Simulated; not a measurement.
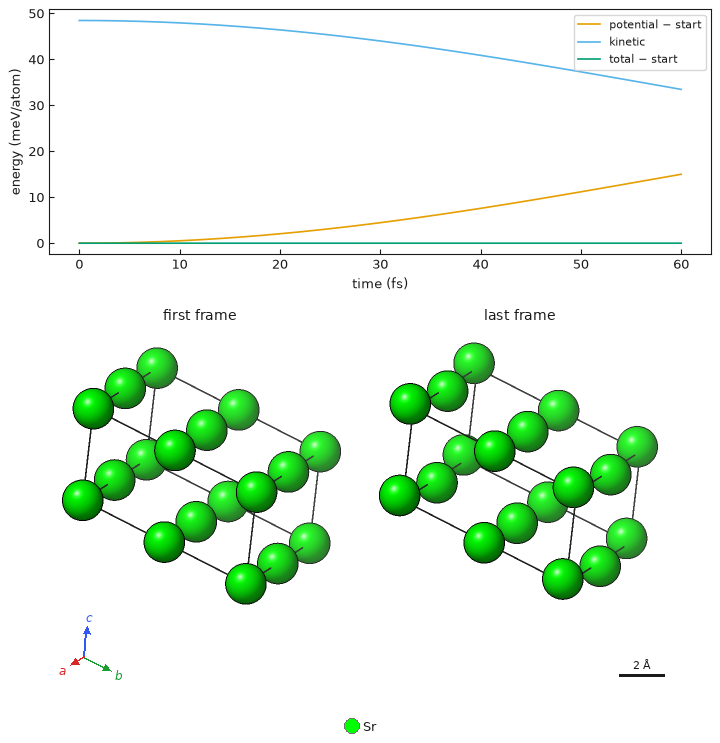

First-principles dynamics of a 4-atom cell of Sr (set up in Im-3m), 60 fs long. A spheres-only model of the simulation cell, seen slightly off an axis.

Computed with DFT, LDA, PAW with the program's default frozen-core files, scalar-relativistic. Run with plane-wave cutoff 420 eV; k-point mesh 3 × 3 × 6; Fermi-Dirac smearing 0.08 eV; constant energy (NVE); velocities drawn for 500 K; time step 2 fs.

**Is this trajectory numerically sound?**

The total energy stays between 0 and 0.0028 meV per atom of its start. A straight-line fit has a slope that amounts to +0.003 meV per atom over 60 fs (under 0.1 % of the mean kinetic energy), and the ripple about it is under 0.1 % of the kinetic energy's fluctuation. With a drift under 2 % and a ripple under 7 %, the integration is accurate. The mean temperature in the second half is 402 K (standard deviation 34 K). The potential energy still changes at the end, so equilibrium isn't shown. The potential energy in the second half lies on average 9.5 meV per atom above the first frame. The mean pressure there is −1.5 GPa.

The run took 73 s on 2 threads of Intel(R) Xeon(R) 6975P-C (Granite Rapids) (shared host), peak memory 0.58 GiB.
